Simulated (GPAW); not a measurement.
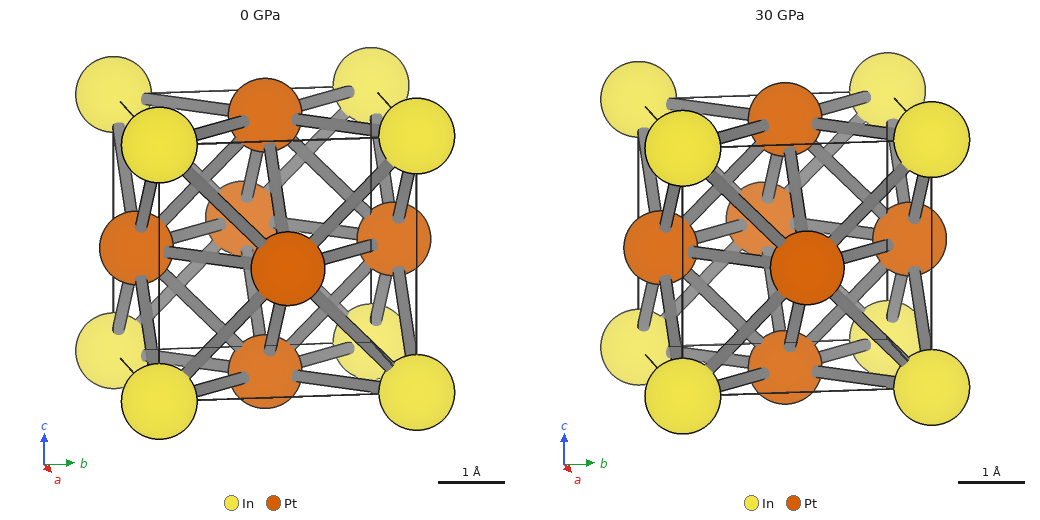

InPt₃, Cu₃Au (L1₂) type, space group Pm-3m (No. 221), relaxed (cell and atoms) under a series of hydrostatic pressures; the conventional cell is drawn at the lowest and the highest, to one scale (sticks follow a distance rule). The start was a structure as deposited in the Crystallography Open Database.

Alike in all runs: GPAW 26.7.0; functional PBEsol; potentials PAW data sets generated in the run's folder for this functional; cutoff 600 eV; k mesh 6 × 6 × 6 on the run's cell of 4 atoms; occupations fermi-dirac, width 0.05 eV; no spin polarisation; no spin-orbit coupling.

```tsv
pressure (GPa)	volume (Å³/atom)	a (Å)
0.0	15.908	3.992
2.0	15.771	3.981
5.1	15.573	3.964
10.0	15.288	3.940
19.9	?	?
30.0	14.371	3.859
```

**Fit a third-order Birch-Murnaghan equation to the rows given and use it to fill in the volume that is left out.**

The fit gives V0 = 15.91 Å³/atom, B0 = 226 GPa and B0′ = 5.2, which puts the volume at 19.9 GPa at 14.79 Å³/atom. The run gave volume 14.794 Å³/atom; a 3.897 Å.

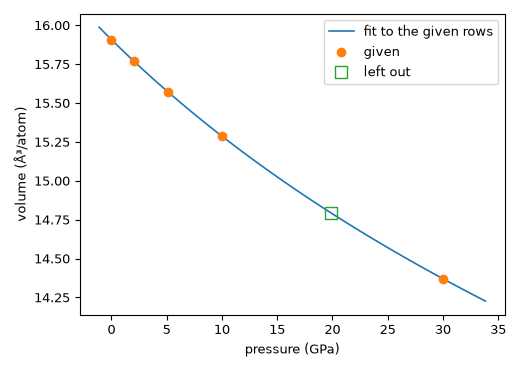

Volume against pressure, with the fit. The structure was kept in its own symmetry, so a change to another phase within this range wouldn't be seen.

Caveat: later steps reuse the first step's grids; spin-orbit coupling is left out, which matters for Pt, if less for volumes and forces than for levels.

Run times: 6 timed runs behind this (PBEsol cell relaxation; inputs of 4 atoms) took 98 s to 2.8 min of wall time each (median 2 min), on one thread of Arm Neoverse V2. The hosts were shared with other jobs.
